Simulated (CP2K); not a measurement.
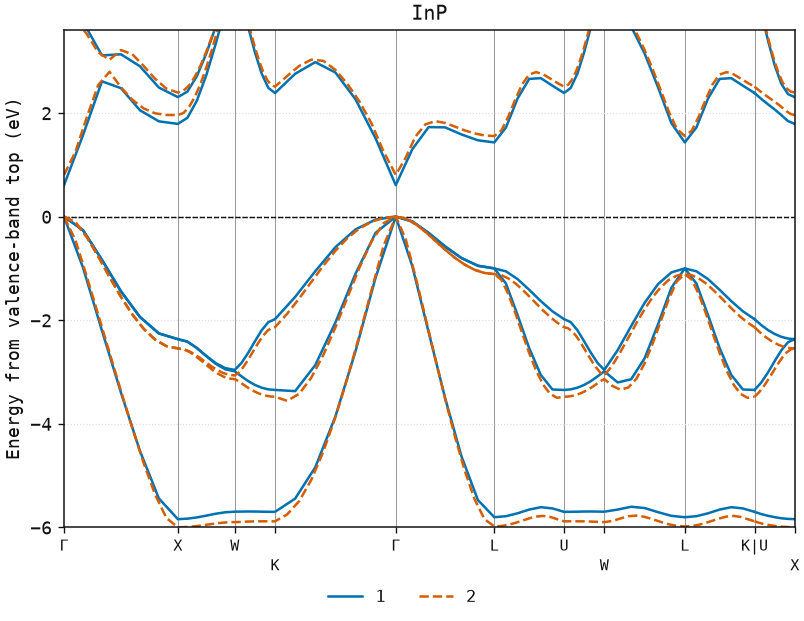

Band structures of zincblende InP, space group F-43m, 2 atoms in the primitive cell (cubic a = 5.861 Å), by two methods on the same cell. Each is counted from its own valence-band top.

Which curve is which? The methods: TB-mBJ, PBE.

1 is PBE; 2 is TB-mBJ. PBE gives a gap of 0.61 eV along the path and TB-mBJ gives a gap of 0.81 eV along the path.

Settings. PBE: GTH_POTENTIALS In GTH-BLYP-q13, P GTH-BLYP-q5; DZVP-MOLOPT-SR-GTH basis, no spin polarisation, no spin-orbit coupling, 8×8×8 k mesh, Fermi-Dirac smearing of 0.05 eV (CP2K 2026.2). TB-mBJ: POTENTIAL_UZH In GTH-PBE-q13, P GTH-PBE-q5; TZVP-MOLOPT-PBE-GTH basis, no spin polarisation, no spin-orbit coupling, 8×8×8 k mesh, Fermi-Dirac smearing of 0.05 eV (CP2K).

Bands are joined in order of energy. The potentials were made for another functional. The basis of atomic orbitals isn't converged, which shifts gaps and empty levels. Spin-orbit coupling is left out, which matters for In. LDA, GGA and most meta-GGA functionals understate gaps. TB-mBJ: this is a model potential without an energy functional, so only levels have meaning. TB-mBJ: with pseudopotentials the parameter c of TB-mBJ lacks the core density, which can leave the gap too small. The cell is at 4 GPa in PBE.

Wall-clock times with 2 atoms in the input: PBE band structure, 70 s on one thread of Intel Xeon Platinum 8259CL (Skylake/Cascade Lake); TB-mBJ band structure, 2.5 min on one thread of Arm Neoverse V2. Launch command: `OMP_NUM_THREADS=1 cp2k.psmp -i inp_bands.inp -o inp_bands.out`. Each time covers all that its run computed. The hosts were shared with other jobs, which can slow a run.
